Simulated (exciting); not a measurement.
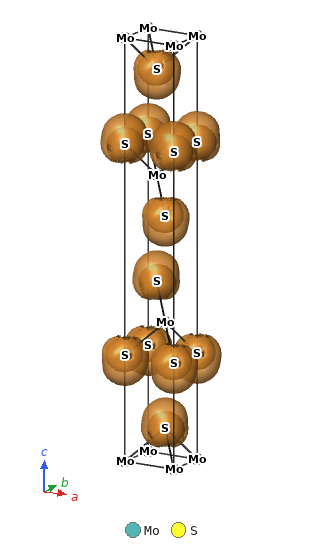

Figure 1: MoS2. Isosurface of the ELF at 0.75 (orange), seen slightly off an axis. Core shells and regions of very low density are left out. Sticks mark near contacts.

Space group R-3m; not relaxed (largest force 0.8 eV/Å).

Computed with exciting sodium, Kohn-Sham DFT of a periodic cell, PBEsol, all-electron LAPW+lo, shipped species files.

The calculation treats all electrons.

**What do the ELF domains correspond to?**

At this value the surface marks out six regions wrapped around S (the valence shell of each), counted in one cell of 9 atoms. Regions shared between cells count once.

Values along some short contacts:
Mo–S (2.39 Å): the ELF peaks at about 0.80 in the valence shell of S, 0.8 Å from its nucleus, and is about 0.40 at the midpoint.

The PBEsol single point behind this (3 atoms in its input) needed 9.6 min on one thread of Arm Neoverse V1. The command was `OMP_NUM_THREADS=1 exciting_smp`. The host was shared, so the time is rough.
